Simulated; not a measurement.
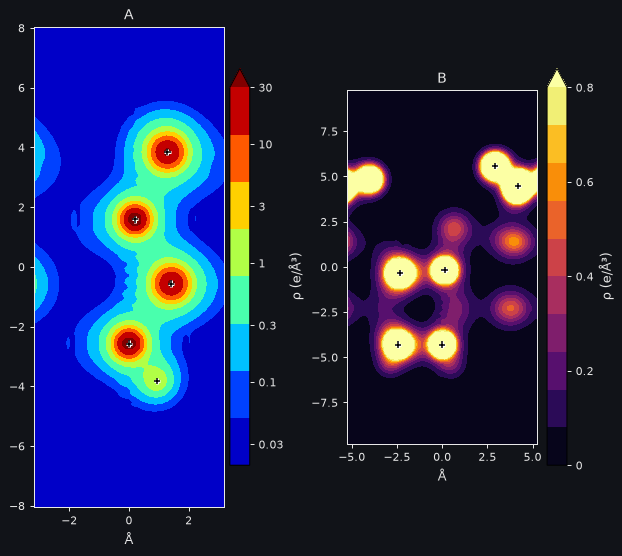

The valence charge density (pseudo) of 2 systems, each on a plane through atoms (crosses mark nuclei in the plane).

Level of theory: DFT PBE+D3(BJ), scalar-relativistic, plane waves, PAW.

System 1: Ga2As2H (slab), the (100) plane of the calculation cell, a cut from vacuum to vacuum. Not relaxed (largest force 1.7 eV/Å).

System 2: Ga8As8H4RuO4 (slab), the (11̄0) plane of the calculation cell, a cut from vacuum to vacuum. Relaxed with some atoms or directions held in place (force components of up to 0.6 eV/Å remain); computed without spin polarisation.

```
CELL_PARAMETERS angstrom
8.02671 0.00000 0.00000
0.00000 5.67574 0.00000
0.00000 0.00000 27.76430
ATOMIC_POSITIONS crystal
Ga 0.25000 0.50000 0.33372
Ga 0.75000 0.50000 0.33372
As 0.50000 0.25000 0.33372
As 0.00000 0.25000 0.33372
Ga 0.50000 0.00000 0.40600
Ga 0.00000 0.00000 0.40600
As 0.75000 0.75000 0.40600
As 0.25000 0.75000 0.40600
Ga 0.74728 0.47757 0.47675
Ga 0.25440 0.53179 0.48156
As 0.01071 0.26276 0.47577
As 0.48973 0.25334 0.47789
Ga 0.02659 0.94556 0.53373
Ga 0.47966 0.98905 0.54775
As 0.25115 0.71027 0.56355
As 0.74566 0.77952 0.53881
H 0.24991 0.66473 0.28815
H 0.75007 0.66292 0.28779
H 0.50222 0.09031 0.28991
H 0.99775 0.09239 0.28959
Ru 0.68201 0.91504 0.64948
O 0.74071 0.68360 0.60305
O 0.54327 0.80311 0.68907
O 0.55879 0.10488 0.60726
O 0.86268 0.05397 0.66319
```

**Which map belongs to which system?**

Panel A is system 1, Ga2As2H: the plane holds Ga, As and H. Ga–H (1.57 Å): ρ at the midpoint is about 0.9 e/Å³. Panel B is system 2, Ga8As8H4RuO4: the plane holds Ga, As, Ru and O. Ru–O (1.69 Å): ρ at the midpoint is about 2 e/Å³.

Wall times: PBE+D3(BJ) single point (20 atoms), 34 s; PBE+D3(BJ) relaxation (25 atoms), 16 min. They ran on 4 threads of AMD EPYC 7R43 (Zen 3). Launch command: `dft run input.yaml --threads 4 --pin off --max-ram 10240MiB --backend cpu --events-out ev --progress --plain --runs-dir out`. The times give a sense of scale, and aren't a controlled comparison. The hosts were shared, so the times are rough. The program was a development build.
